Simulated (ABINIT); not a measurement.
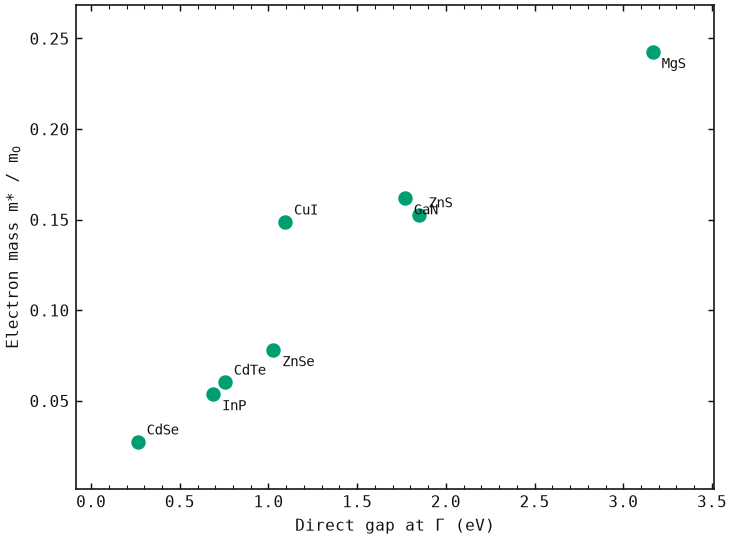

Electron mass at the conduction-band bottom at Γ (harmonic mean of the principal masses, from density-functional perturbation theory in ABINIT) against the direct gap on the same cell, functional and potentials, for zincblende compounds. No spin polarisation, no spin-orbit coupling; potentials: JTH PAW LDA v2.0, PseudoDojo NC SR LDA v0.4.1 standard, PseudoDojo NC SR PBE v0.4.1 standard and PseudoDojo NC SR PBEsol v0.4 stringent.

**How does the electron mass follow the gap?**

The two-band k·p rule m0/m* = 1 + Ep/Eg turns each pair into an energy Ep: CdSe 9.3, InP 12.1, CdTe 11.7, ZnSe 12.1, CuI 6.3, GaN 9.2, ZnS 10.3 and MgS 9.9 eV, with a median of 10.1 eV. Ep varies from compound to compound, so the gap fixes the mass only roughly.

| compound | functional | a (Å) | gap at Γ (eV) | m*/m0 |
| --- | --- | --- | --- | --- |
| CdSe | LDA | 6.141 | 0.262 | 0.0274 |
| InP | PBE | 5.869 | 0.687 | 0.054 |
| CdTe | PBEsol | 6.410 | 0.753 | 0.060 |
| ZnSe | LDA | 5.668 | 1.027 | 0.078 |
| CuI | PBE | 6.063 | 1.093 | 0.149 |
| GaN | LDA | 4.507 | 1.769 | 0.162 |
| ZnS | LDA | 5.404 | 1.851 | 0.153 |
| MgS | LDA | 5.666 | 3.166 | 0.243 |

This Ep is only what the two-band rule gives at this level of theory; tabulated Kane energies are larger. An understated gap makes such a mass too light. Spin-orbit coupling is left out, which matters for I, Te, In and Se. InP and ZnSe: the cell was built from a pattern and not relaxed, so its bond lengths can be off. The usual form of CdSe is wurtzite, though both occur. The usual form of GaN is wurtzite. The usual form of MgS is rocksalt.

Cost: 16 timed runs behind this (inputs of 2 atoms) took 10 s to 2.6 min of wall time each (median 27 s), on one thread of various AMD EPYC, Arm Neoverse and Intel Xeon processors. For example: LDA single point (5 runs), 12 to 46 s each; PBE single point (2 runs), 28 s to 2 min each; PBEsol single point, 91 s. Launch command: `abinit run.abi > log 2>&1`. The times give a sense of scale, and aren't a controlled comparison. The hosts were shared with other jobs.
